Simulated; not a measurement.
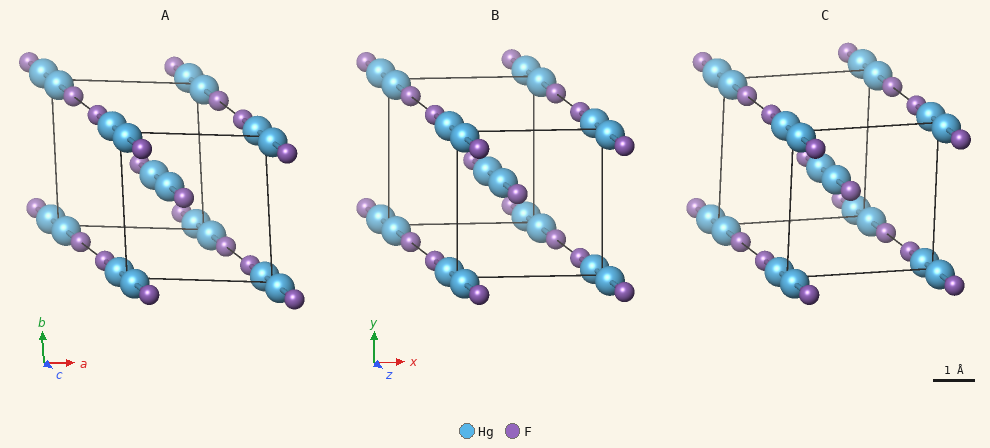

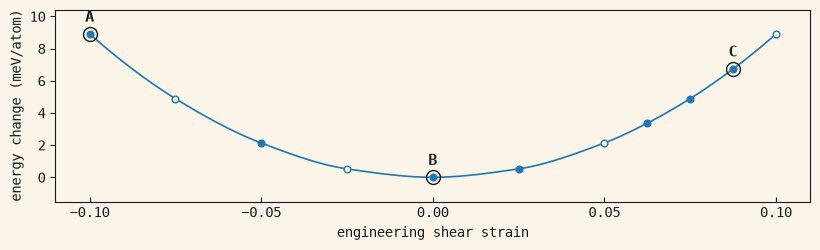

Energy scan for solid HgF (I4/mmm), in which the cell is strained in shear in the xy plane, with the atoms kept at their fractional coordinates. x, y and z are the Cartesian axes of the input. The lettered frames are marked on the plot. Hollow markers are points alike by symmetry, not computed again. The picture is a ball-and-stick view of the conventional cell (2 times the calculation's cell), repeated 1 × 1 × 1 with one cell outlined, seen along the c axis, with a slight tilt. Lengths and directions refer to the drawn axes.

Level of theory: DFT r2SCAN, scalar-relativistic, plane waves, PAW. Set-up: plane-wave cutoff 500 eV; k-point mesh 10 × 10 × 10; occupations gaussian; smearing width 0.05 eV; no spin polarisation. Energies (free energies at the smearing named) are counted from the cell as listed in its source, which wasn't relaxed.

### Describe the profile.

The lowest computed point lies at the strain 0.00 (0.0 meV/atom). The end points stand at 8.9 meV/atom (−0.10) and 8.9 meV/atom (0.10). The distortion takes the space group from I4/mmm to Fmmm. At the strain −0.10 the cell of the drawing goes a 3.660 → 3.665 Å, b 3.660 → 3.665 Å, γ 90.0° → 95.7°.

Run times: 7 of the runs behind this (r2SCAN single point; inputs of 4 atoms) took 45 to 80 s of wall time each (median 53 s), on one thread of Arm Neoverse V1. Launch command: `dft run input.yaml --threads 1 --pin off --max-ram 2560MiB --backend cpu --events-out ev --progress --plain --runs-dir out`. The hosts were shared, so the times are rough. The program was a development build.
